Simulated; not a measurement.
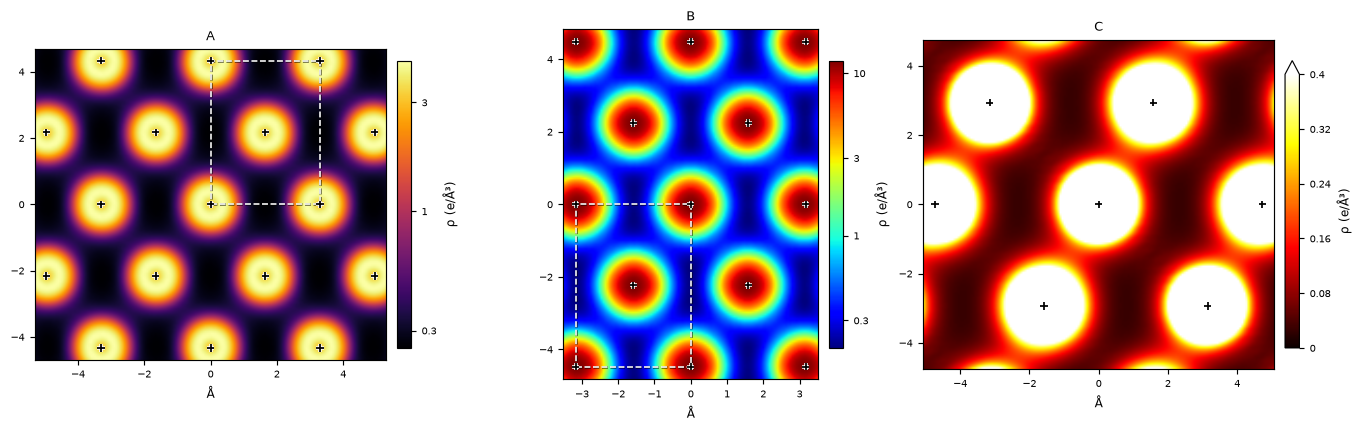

The valence charge density (pseudo) of 3 systems, each on a plane through atoms (crosses mark nuclei in the plane).

Method: DFT PBEsol, scalar-relativistic, plane waves, PAW.

System 1: Pt, the (101) plane of the conventional cell. Space group Im-3m; a cell that goes back to a database of computed crystals (as listed there, or changed since), not necessarily the ambient phase; computed pressure about −11 GPa in this cell.

```
CELL_PARAMETERS angstrom
3.16844 0.00000 0.00000
0.00000 3.16844 0.00000
0.00000 0.00000 3.16844
ATOMIC_POSITIONS crystal
Pt 0.00000 0.00000 0.00000
Pt 0.50000 0.50000 0.50000
```

System 2: BiTe, the (110) plane of the conventional cell. Space group R-3m; a structure from a database of computed crystals, not necessarily the ambient phase; changed on purpose from its base cell (strain +0.050 along x and y, -0.050 along z, atoms carried along); computed pressure about −5 GPa in this cell; computed without spin polarisation.

```xyz
6
Lattice="5.0877 0.0000 0.0000 -2.5438 4.4061 0.0000 0.0000 0.0000 9.4543" Properties=species:S:1:pos:R:3 pbc="T T T"
Bi    0.0000    2.9374    1.5757
Bi    0.0000    0.0000    4.7271
Bi    2.5439    1.4687    7.8785
Te    0.0000    0.0000    0.0000
Te    2.5439    1.4687    3.1514
Te    0.0000    2.9374    6.3029
```

System 3: Ta, the (011̄) plane of the conventional cell. Space group I4/mmm; changed on purpose from its base cell (strain -0.1500 x Voigt [0, 0, 1, 0, 0, 0], atoms carried along); computed pressure about 42 GPa in this cell; computed without spin polarisation.

```
Ta
1.0
     3.30256    0.00000    0.00000
     0.00000    3.30256    0.00000
     0.00000    0.00000    2.80718
Ta
2
Direct
  0.00000 0.00000 0.00000
  0.50000 0.50000 0.50000
```

> Match each panel to its system.

Panel A is system 3, Ta: the plane holds Ta. Ta–Ta (2.72 Å): ρ at the midpoint is about 0.38 e/Å³. Panel B is system 1, Pt: the plane holds Pt. Pt–Pt (2.74 Å): the density is about 0.39 e/Å³ at the midpoint. Panel C is system 2, BiTe: the plane holds Bi and Te. Bi–Te (3.33 Å): ρ at the midpoint is about 0.18 e/Å³.

Run times: 3 timed runs behind this (PBEsol single point) needed 3 to 34 s of wall time each, on one thread of Intel Xeon Platinum 8488C (Sapphire Rapids) or Intel Xeon at 2.5 GHz (Skylake/Cascade Lake). Launch command: `dft run input.yaml --threads 1 --pin off --max-ram 2560MiB --backend cpu --events-out ev --progress --plain --runs-dir out`. The hosts were shared, and the program was a development build.
